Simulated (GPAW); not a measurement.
# CuO (Tenorite) (C2/c) in GPAW: further runs

The runs below take CuO (Tenorite) through eps q, optical spectrum, with PBE+U, LDA+U.

Program: GPAW 26.7.0. These are calculated values, not measurements. Logs are shortened: lines on timing, memory, paths and dates and some standing lists are left out, and cuts for length are marked. The log counts tension as positive stress, the text compression.

## (1) Starting point

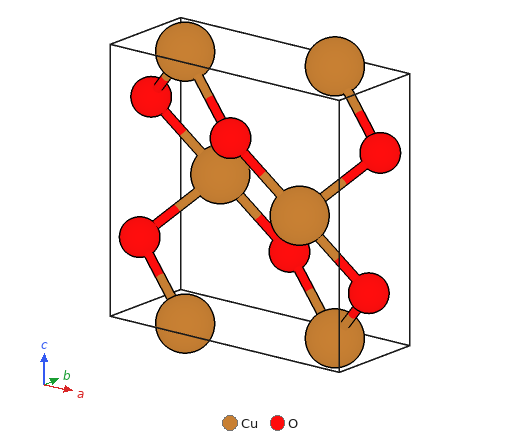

The structure, seen slightly off an axis (copper orange, oxygen red).

## (2) Eps q, PBE+U (atoms moved at random, drawn with an rms of 0.05 Å)

The input, run.py:

```python
import numpy as np
from ase.dft.bandgap import bandgap
from ase.io import write
from ase.spacegroup import crystal
from gpaw import GPAW, PW
from gpaw.response.df import DielectricFunction

# Cu 1a
# Cu 1a
# O 1a
# O 1a
atoms = crystal(['Cu', 'Cu', 'O', 'O'],
                basis=[[0.493694, 0.008913, 0.500046],
                       [0.00305, 0.488135, 0.007766],
                       [0.587419, 0.417825, 0.754304],
                       [0.420641, 0.590654, 0.251624]],
                spacegroup=1, setting=1,  # P1
                cellpar=[2.90048429, 2.90048429, 5.1288, 82.3098807, 82.3098807, 72.31471463],
                primitive_cell=True)

calc = GPAW(mode=PW(550),
            xc='PBE',
            kpts={'size': (8, 8, 4), 'gamma': True},
            occupations={'name': 'fermi-dirac', 'width': 0.05},
            setups={'Cu': ':d,1.0'},
            nbands=33,
            convergence={'density': 1e-06},
            maxiter=150,
            txt='gpaw.txt')
atoms.calc = calc
energy = atoms.get_potential_energy()
calc.write('gs.gpw')
write('result.traj', atoms)
print(f'Energy: {energy:.6f} eV')
print('Fermi level:', round(calc.get_fermi_level(), 4), 'eV')
print(f'Gap: {bandgap(calc)[0]:.4f} eV, direct: {bandgap(calc, direct=True)[0]:.4f} eV')

dense = calc.fixed_density(kpts={'size': (9, 9, 5), 'gamma': True},
                           nbands=63, convergence={'bands': 57},
                           update_fermi_level=True, txt='dense.txt')
dense.write('dense.gpw', mode='all')

df = DielectricFunction('dense.gpw', frequencies=np.array([0.0]), hilbert=False, eta=0.001,
                        ecut=60, nbands=57, txt='df.txt')
for q_c in [[0.0, 0.0, 0.2], [0.0, 0.0, 0.4], [0.0, 0.0, 0.6], [0.0, 0.0, 0.8], [0.1111111111, 0.1111111111, 0.0], [0.2222222222, 0.2222222222, 0.0], [0.3333333333, 0.3333333333, 0.0], [0.4444444444, 0.4444444444, 0.0], [0.6666666667, 0.6666666667, 0.0], [0.8888888889, 0.8888888889, 0.0]]:
    e0, e = df.get_dielectric_function(xc='RPA', q_c=q_c, filename=None)
    q = np.linalg.norm(2 * np.pi * np.array(q_c) @ atoms.cell.reciprocal())
    print(q_c, f'|q| = {q:.4f} 1/A: eps {e0[0].real:.4f} without, {e[0].real:.4f} with local fields')
```

Potentials or basis: GPAW PAW data sets (gpaw-data 1.2.1), pw.

On the command line:

```bash
$ OMP_NUM_THREADS=1 python run.py
```

gpaw.txt:

```text
__  _  _
 | _ |_)|_||  |
 |__||  | ||/\| - 26.7.0

Input parameters:
  mode=PW(ecut=550.0),
  convergence={'density': 1e-06},
  kpts=MonkhorstPack(size=(8, 8, 4), gamma=True),
  maxiter=150,
  nbands=33,
  occupations=Occupations(name='fermi-dirac', width=0.05),
  setups={'Cu': ':d,1.0'},
  xc=XC(name='PBE')

Diagonalizing LCAO Hamiltonian
Converting LCAO to pw mode

             O

          Cu
           O

        Cu

Atoms  # Å, Bohr magnetons
|   | symbol |        x |        y |        z |    initial magnetic moments |
|---|--------|----------|----------|----------|-----------------------------|
| 0 |     Cu | 1.782993 | 0.275413 | 2.529167 | ( 0.0000,  0.0000,  0.0000) |
| 1 |     Cu | 0.444288 | 1.352810 | 0.039279 | ( 0.0000,  0.0000,  0.0000) |
| 2 |      O | 2.589647 | 1.532919 | 3.815171 | ( 0.0000,  0.0000,  0.0000) |
| 3 |      O | 1.913200 | 1.758411 | 1.272681 | ( 0.0000,  0.0000,  0.0000) |

Unit cell  # Å
| periodic |        x |        y |        z |  lengths |    angles |
|----------|----------|----------|----------|----------|-----------|
|      yes | 2.900484 | 0.000000 | 0.000000 | 2.900484 | 82.309881 |
|      yes | 0.881133 | 2.763406 | 0.000000 | 2.900484 | 82.309881 |
|      yes | 0.686312 | 0.501520 | 5.057869 | 5.128800 | 72.314715 |

Number of symmetries: 1
Symmetry operations  # r_c * U_cc + t_c -> r_c
|   | kind |            matrix            |
|---|------|------------------------------|
| 0 |  E   |  1, 0, 0,  0, 1, 0,  0, 0, 1 |

BZ-sampling:
  Number of BZ points: 256
  Number of IBZ points: 132

  Monkhorst-Pack size: [8, 8, 4]
  Monkhorst-Pack shift: [0.0625, 0.0625, 0.125]

K-points  # in reciprocal-cell coordinates
|     |                                coordinates |     weight |
|-----|--------------------------------------------|------------|
|   0 | (  0.00000000,   0.00000000,   0.00000000) | 0.00390625 |
|   1 | (  0.00000000,   0.00000000,   0.25000000) | 0.00781250 |
|   2 | (  0.00000000,   0.00000000,   0.50000000) | 0.00390625 |
|   3 | (  0.00000000,   0.12500000,  -0.25000000) | 0.00781250 |
|   4 | (  0.00000000,   0.12500000,   0.00000000) | 0.00781250 |
|   5 | (  0.00000000,   0.12500000,   0.25000000) | 0.00781250 |
|   6 | (  0.00000000,   0.12500000,   0.50000000) | 0.00781250 |
|   7 | (  0.00000000,   0.25000000,  -0.25000000) | 0.00781250 |
|   8 | (  0.00000000,   0.25000000,   0.00000000) | 0.00781250 |
|   9 | (  0.00000000,   0.25000000,   0.25000000) | 0.00781250 |
| ... |                                            |            |
| 131 | (  0.50000000,   0.50000000,   0.50000000) | 0.00390625 |

Plane wave coefficients: 1206
Cutoff: 550.0 eV

Spin-components: 1 (collinear spins)
Bands:           33
Projectors:      22
Spin-degeneracy: 2
Datatype:        complex128

Density:
  Valence electrons: 34.0
  Components: 1
  Grid points: [16 16 28]
  Charge: 0.0  # |e|

Potential:
  Grid points: [16 16 28]

species:
  Cu:
    name:    Copper
    Z:       29.0
    valence: 11
    core:    18
    charge:  0.0  # [|e|]
    Hubbard: {U: 1.0,  # eV
              l: 2,
              scale: True}
    compensation charges:
      type: gauss
      rc: 0.33  # [Å]
      lmax: 2
    cutoffs:
      filter: 2.06  # [Å]
      core: 2.43  # [Å]
    projectors
    | kind |    occ | energy [eV] | rcut [Å] |
    |------|--------|-------------|----------|
    |   4s |  1.000 |      -4.609 |    1.164 |
    |   4p |  0.000 |      -0.698 |    1.164 |
    |   3d | 10.000 |      -5.039 |    1.058 |
    |    s |        |      22.603 |    1.164 |
    |    p |        |      26.513 |    1.164 |
    |    d |        |      22.172 |    1.058 |

    Using partial waves for Cu as LCAO basis

  O:
    name:    Oxygen
    Z:       8.0
    valence: 6
    core:    2
    charge:  0.0  # [|e|]
    compensation charges:
      type: gauss
      rc: 0.21  # [Å]
      lmax: 2
    cutoffs:
      filter: 1.17  # [Å]
      core: 0.83  # [Å]
    projectors
    | kind |    occ | energy [eV] | rcut [Å] |
    |------|--------|-------------|----------|
    |   2s |  2.000 |     -23.961 |    0.688 |
    |   2p |  4.000 |      -9.029 |    0.598 |
    |    s |        |       3.251 |    0.688 |
    |    p |        |      18.182 |    0.598 |
    |    d |        |       0.000 |    0.619 |

    Using partial waves for O as LCAO basis

Reference energy: -94124.608285  # eV

eigensolver:
  PPCG
  Converge bands: occupied
  niter=2

density mixing:
  MSR1-Mixer
  Pratt-step length: 0.05
  Maximum mixing coefficient: 0.75
  Old densities: 10
  SVD Regularization: 0.005
  Good broyden scale: 1.0
  Trust region scale: 1.0
  Backstep threshold: 4.0
  History deletion threshold: 6.0
  Fourier metric: weight=20.0, sigma=0.015

occupation numbers:
  Fermi-Dirac:
    width: 0.0500  # eV

poisson solver:
  ecut: 4400.0  # eV

xc functional:
  name: PBE with 2 nearest neighbor stencil

convergence criteria:
- Maximum integral of absolute [dens]ity change: 1e-06 electrons / valence electron
- Maximum [total energy] change in last 3 cyles: 0.0005 eV / valence electron
- Maximum integral of absolute [eigenst]ate change: 4e-08 eV^2 / valence electron
maximum number of iterations: 150

SCF iterations
|iter     | |      energy | eigst |  dens |
|---------|-|-------------|-------|-------|
|iter:   1| |  -24.336918 | -0.13 |       |
|iter:   2| |  -22.210260 | -2.06 | -0.92 |
|iter:   3| |  -19.983628 | -1.38 | -1.00 |
|iter:   4| |  -19.196265 | -2.56 | -1.23 |
|iter:   5| |  -19.147991 | -3.37 | -1.60 |
|iter:   6| |  -19.122524 | -3.40 | -1.73 |
|iter:   7| |  -19.119706 | -3.59 | -2.39 |
|iter:   8| |  -19.117748c| -4.32 | -2.65 |
|iter:   9| |  -19.117787c| -5.88 | -3.03 |
|iter:  10| |  -19.117806c| -6.37 | -3.36 |
|iter:  11| |  -19.117803c| -7.96c| -4.27 |
|iter:  12| |  -19.117803c| -7.73c| -4.84 |
|iter:  13| |  -19.117803c| -8.20c| -5.14 |
|iter:  14| |  -19.117803c| -9.55c| -5.89 |
|iter:  15| |  -19.117803c|-10.40c| -6.49c|

Converged in 15 steps
Energy contributions relative to reference atoms: (reference = -94124.608285)

Energy contributions:
  Kinetic:           8.495561
  Coulomb:         -12.057185
  Zero:              0.270843
  External:          0.000000
  Xc:              -15.818293
  Entropy:          -0.017457
  Spinorbit:         0.000000
  ----------------------------
  Free energy:     -19.126532
  Extrapolated:    -19.117803

dipole moment: (-9.515695, -6.880553, -10.443158)  # |e|*Ang

Fermi level: 6.472
Eigenvalues  # (at kpt = [0.000, 0.000, 0.000])
| band index |      eig [eV] | occ [0-2] |
|------------|---------------|-----------|
|          0 |       -13.424 |     2.000 |
|        ... |               |           |
|          8 |         3.416 |     2.000 |
|          9 |         3.450 |     2.000 |
|         10 |         3.620 |     2.000 |
|         11 |         3.803 |     2.000 |
|         12 |         3.923 |     2.000 |
|         13 |         4.032 |     2.000 |
[... 8 lines left out ...]
|         22 |        22.225 |     0.000 |
|         23 |        23.048 |     0.000 |
|        ... |               |           |
|         32 |        30.062 |     0.000 |

No gap
No difference between direct/indirect transitions
# Writing to gs.gpw (mode='')
```

Wall time 11 min (1 thread of Arm Neoverse V1, shared host); peak memory 0.71 GiB.

Results:

| Property | Result |
| --- | --- |
| Free energy | -19.1265 eV |
| Band gap on the k mesh | none (metal or under the smearing width) |

Caveat: response on these states lacks terms of the Hamiltonian; the run has no spin polarisation, though such a crystal can be magnetic.

## (3) Eps q, LDA+U

The input, run.py:

```python
import numpy as np
from ase import Atoms
from ase.dft.bandgap import bandgap
from ase.io import write
from gpaw import GPAW, PW
from gpaw.response.df import DielectricFunction

atoms = Atoms(['Cu', 'Cu', 'O', 'O'],
              cell=[[2.34185, -1.7113, 0.0],
                    [2.34185, 1.7113, 0.0],
                    [-0.8500274268, 0.0, 5.0578693947]],
              scaled_positions=[[0.5, 0.0, 0.5],
                                [0.0, 0.5, 0.0],
                                [0.4184, 0.5816, 0.75],
                                [0.5816, 0.4184, 0.25]],
              pbc=True)

calc = GPAW(mode=PW(650),
            xc='LDA',
            kpts={'size': (8, 8, 4), 'gamma': True},
            occupations={'name': 'fermi-dirac', 'width': 0.05},
            setups={'Cu': ':d,1.0'},
            nbands=33,
            convergence={'density': 1e-06},
            maxiter=150,
            txt='gpaw.txt')
atoms.calc = calc
energy = atoms.get_potential_energy()
calc.write('gs.gpw')
write('result.traj', atoms)
print(f'Energy: {energy:.6f} eV')
print('Fermi level:', round(calc.get_fermi_level(), 4), 'eV')
print(f'Gap: {bandgap(calc)[0]:.4f} eV, direct: {bandgap(calc, direct=True)[0]:.4f} eV')

dense = calc.fixed_density(kpts={'size': (8, 8, 4), 'gamma': True},
                           nbands=63, convergence={'bands': 57},
                           update_fermi_level=True, txt='dense.txt')
dense.write('dense.gpw', mode='all')

df = DielectricFunction('dense.gpw', frequencies=np.array([0.0]), hilbert=False, eta=0.001,
                        ecut=50, nbands=57, txt='df.txt')
for q_c in [[0.125, 0.125, 0.25], [0.25, 0.25, 0.5], [0.375, 0.375, 0.75], [0.125, 0.125, 0.0], [0.25, 0.25, 0.0], [0.375, 0.375, 0.0], [0.5, 0.5, 0.0], [0.75, 0.75, 0.0], [0.875, 0.875, 0.0]]:
    e0, e = df.get_dielectric_function(xc='RPA', q_c=q_c, filename=None)
    q = np.linalg.norm(2 * np.pi * np.array(q_c) @ atoms.cell.reciprocal())
    print(q_c, f'|q| = {q:.4f} 1/A: eps {e0[0].real:.4f} without, {e[0].real:.4f} with local fields')
```

Potentials or basis: the program's PAW data sets (release 1.2.1) made for this functional, pw.

On the command line:

```bash
$ OMP_NUM_THREADS=1 python run.py
```

gpaw.txt:

```text
__  _  _
 | _ |_)|_||  |
 |__||  | ||/\| - 26.7.0

Input parameters:
  mode=PW(ecut=650.0),
  convergence={'density': 1e-06},
  kpts=MonkhorstPack(size=(8, 8, 4), gamma=True),
  maxiter=150,
  nbands=33,
  occupations=Occupations(name='fermi-dirac', width=0.05),
  setups={'Cu': ':d,1.0'},
  xc=XC(name='LDA')

Diagonalizing LCAO Hamiltonian
Converting LCAO to pw mode

          O

       Cu
           O
         Cu

Atoms  # Å, Bohr magnetons
|   | symbol |        x |         y |        z |    initial magnetic moments |
|---|--------|----------|-----------|----------|-----------------------------|
| 0 |     Cu | 0.745911 | -0.855650 | 2.528935 | ( 0.0000,  0.0000,  0.0000) |
| 1 |     Cu | 1.170925 |  0.855650 | 0.000000 | ( 0.0000,  0.0000,  0.0000) |
| 2 |      O | 1.704329 |  0.279284 | 3.793402 | ( 0.0000,  0.0000,  0.0000) |
| 3 |      O | 2.129343 | -0.279284 | 1.264467 | ( 0.0000,  0.0000,  0.0000) |

Unit cell  # Å
| periodic |         x |         y |        z |  lengths |    angles |
|----------|-----------|-----------|----------|----------|-----------|
|      yes |  2.341850 | -1.711300 | 0.000000 | 2.900484 | 97.690119 |
|      yes |  2.341850 |  1.711300 | 0.000000 | 2.900484 | 97.690119 |
|      yes | -0.850027 |  0.000000 | 5.057869 | 5.128800 | 72.314715 |

Number of symmetries: 2
Symmetry operations  # r_c * U_cc + t_c -> r_c
|   | kind |            matrix            |
|---|------|------------------------------|
| 0 |  E   |  1, 0, 0,  0, 1, 0,  0, 0, 1 |
| 1 |  i   | -1, 0, 0,  0,-1, 0,  0, 0,-1 |

BZ-sampling:
[... 105 lines left out ...]
  SVD Regularization: 0.005
  Good broyden scale: 1.0
  Trust region scale: 1.0
  Backstep threshold: 4.0
  History deletion threshold: 6.0
  Fourier metric: weight=20.0, sigma=0.015

occupation numbers:
  Fermi-Dirac:
    width: 0.0500  # eV

poisson solver:
  ecut: 5200.0  # eV

xc functional:
  name: None

convergence criteria:
- Maximum integral of absolute [dens]ity change: 1e-06 electrons / valence electron
- Maximum [total energy] change in last 3 cyles: 0.0005 eV / valence electron
- Maximum integral of absolute [eigenst]ate change: 4e-08 eV^2 / valence electron
maximum number of iterations: 150

SCF iterations
|iter     | |      energy | eigst |  dens |
|---------|-|-------------|-------|-------|
|iter:   1| |  -28.330450 | +0.09 |       |
|iter:   2| |  -26.189681 | -1.81 | -0.92 |
|iter:   3| |  -23.242554 | -1.17 | -1.01 |
|iter:   4| |  -23.184543 | -3.19 | -1.60 |
|iter:   5| |  -23.167603 | -3.23 | -1.77 |
|iter:   6| |  -23.146546 | -3.48 | -2.05 |
|iter:   7| |  -23.142157 | -4.46 | -2.35 |
|iter:   8| |  -23.142097c| -6.21 | -3.06 |
|iter:   9| |  -23.142075c| -6.16 | -3.29 |
|iter:  10| |  -23.142075c| -7.62c| -4.56 |
|iter:  11| |  -23.142075c| -7.81c| -4.99 |
|iter:  12| |  -23.142075c| -8.85c| -5.60 |
|iter:  13| |  -23.142075c| -9.62c| -6.28c|

Converged in 13 steps
Energy contributions relative to reference atoms: (reference = -93958.010232)

Energy contributions:
  Kinetic:           2.656248
  Coulomb:          -7.810975
  Zero:              0.404160
  External:          0.000000
  Xc:              -18.382860
  Entropy:          -0.017297
  Spinorbit:         0.000000
  ----------------------------
  Free energy:     -23.150723
  Extrapolated:    -23.142075

dipole moment: (-8.334029, -0.000000, -10.995313)  # |e|*Ang

Fermi level: 5.997
Eigenvalues  # (at kpt = [0.000, 0.000, 0.000])
| band index |      eig [eV] | occ [0-2] |
|------------|---------------|-----------|
|          0 |       -13.597 |     2.000 |
|        ... |               |           |
|          8 |         2.972 |     2.000 |
|          9 |         2.973 |     2.000 |
|         10 |         3.138 |     2.000 |
|         11 |         3.382 |     2.000 |
|         12 |         3.406 |     2.000 |
|         13 |         3.548 |     2.000 |
[... 8 lines left out ...]
|         22 |        21.592 |     0.000 |
|         23 |        22.411 |     0.000 |
|        ... |               |           |
|         32 |        30.051 |     0.000 |

No gap
No difference between direct/indirect transitions
# Writing to gs.gpw (mode='')
```

stdout:

```text
Energy: -23.142075 eV
Fermi level: 5.9969 eV
Gap: 0.0000 eV, direct: 0.0000 eV
[0.125, 0.125, 0.25] |q| = 0.4971 1/A: eps 36.9435 without, 15.3154 with local fields
[0.25, 0.25, 0.5] |q| = 0.9942 1/A: eps 9.1196 without, 4.5743 with local fields
[0.375, 0.375, 0.75] |q| = 1.4913 1/A: eps 4.2414 without, 2.6545 with local fields
[0.125, 0.125, 0.0] |q| = 0.3401 1/A: eps 76.2216 without, 31.3844 with local fields
[0.25, 0.25, 0.0] |q| = 0.6802 1/A: eps 22.0351 without, 9.0375 with local fields
[0.375, 0.375, 0.0] |q| = 1.0202 1/A: eps 10.2618 without, 4.5025 with local fields
[0.5, 0.5, 0.0] |q| = 1.3603 1/A: eps 5.2472 without, 2.9682 with local fields
[0.75, 0.75, 0.0] |q| = 2.0405 1/A: eps 2.3837 without, 1.7997 with local fields
[0.875, 0.875, 0.0] |q| = 2.3805 1/A: eps 1.9190 without, 1.5534 with local fields
```

df.txt:

```text
FrequencyGridDescriptor(from 0.000 to 0.000 eV, 1 points)
FrequencyGridDescriptor(from 0.000 to 0.000 eV, 1 points)

Calculating chi0 body with:
    Ground state adapter containing:
    Number of spins: 1
    Number of kpoints: 256
    Number of irreducible kpoints: 132
    Number of completely occupied states: 16
    Number of partially occupied states: 18

    Linear response parametrization:
    q_c: [0.125, 0.125, 0.25]
    Number of frequency points: 1
    Planewave cutoff: 50.0
    Number of bands: 57
    Number of planewaves: 32
    Broadening (eta): 0.001

Integrating chi0 body.
[... 18 lines left out ...]
    Linear response parametrization:
    q_c: [0.25, 0.25, 0.5]
    Number of frequency points: 1
    Planewave cutoff: 50.0
    Number of bands: 57
    Number of planewaves: 32
    Broadening (eta): 0.001

Integrating chi0 body.

Symmetries of q_c:
    Direct symmetries (Uq -> q): 1
    Indirect symmetries (TUq -> q): 0
In total 1 allowed symmetries.

Integral kind: response function

Finished calculating chi0

[... 6 further blocks of this kind ...]
Calculating chi0 body with:
    Ground state adapter containing:
    Number of spins: 1
    Number of kpoints: 256
    Number of irreducible kpoints: 132
    Number of completely occupied states: 16
    Number of partially occupied states: 18

    Linear response parametrization:
    q_c: [0.875, 0.875, 0.0]
    Number of frequency points: 1
    Planewave cutoff: 50.0
    Number of bands: 57
    Number of planewaves: 31
    Broadening (eta): 0.001

Integrating chi0 body.

Symmetries of q_c:
    Direct symmetries (Uq -> q): 1
    Indirect symmetries (TUq -> q): 0
In total 1 allowed symmetries.

Integral kind: response function

Finished calculating chi0
```

Wall time 12 min (1 thread of Arm Neoverse V1, shared host); peak memory 0.69 GiB.

What came out:

| Quantity | Value |
| --- | --- |
| Free energy | -23.1507 eV |
| Band gap on the k mesh | none (metal or under the smearing width) |

Caveat: response on these states lacks terms of the Hamiltonian; the run has no spin polarisation, though such a crystal can be magnetic.

(Continued in part 2 of 2.)
